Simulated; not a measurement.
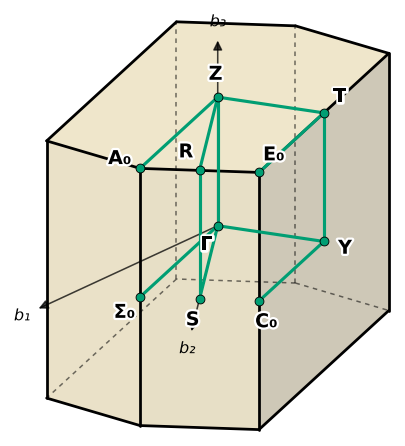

The first Brillouin zone and its special points. Crystal: P, coordinates from a relaxation with the program, DFT r2SCAN, scalar-relativistic, plane waves, PAW; the starting structure was generated, so it need not be a known form of this composition. The drawing is computed from the coordinates (standard cell, symmetry found to 0.002 Å).

Space group No. 64, Cmce; a = 3.300 Å, b = 11.016 Å, c = 4.556 Å, α = 90.00°, β = 90.00°, γ = 90.00°.

Labels and path follow the convention of Hinuma et al. (2017), as computed by seekpath; the arrows show the directions of the reciprocal primitive vectors b₁, b₂, b₃, in which coordinates are given; lengths include the factor 2π.

List the special points with their coordinates and distances from Γ.

| point | k₁ | k₂ | k₃ | length of k (1/Å) |
| --- | --- | --- | --- | --- |
| Γ | 0 | 0 | 0 | 0.000 |
| Y | −1/2 | 1/2 | 0 | 0.570 |
| T | −1/2 | 1/2 | 1/2 | 0.895 |
| Z | 0 | 0 | 1/2 | 0.690 |
| S | 0 | 1/2 | 0 | 0.994 |
| R | 0 | 1/2 | 1/2 | 1.210 |
| Σ₀ | 0.272 | 0.272 | 0 | 1.038 |
| C₀ | −0.272 | 0.728 | 0 | 1.038 |
| A₀ | 0.272 | 0.272 | 1/2 | 1.246 |
| E₀ | −0.272 | 0.728 | 1/2 | 1.246 |

What is the zone's volume?

(2π)³ over the primitive cell's volume of 82.79 Å³: 3 Å⁻³.

The r2SCAN cell relaxation behind this (4 atoms in its input) took 83 s of wall time on one thread (processor not recorded). The program was a development build.
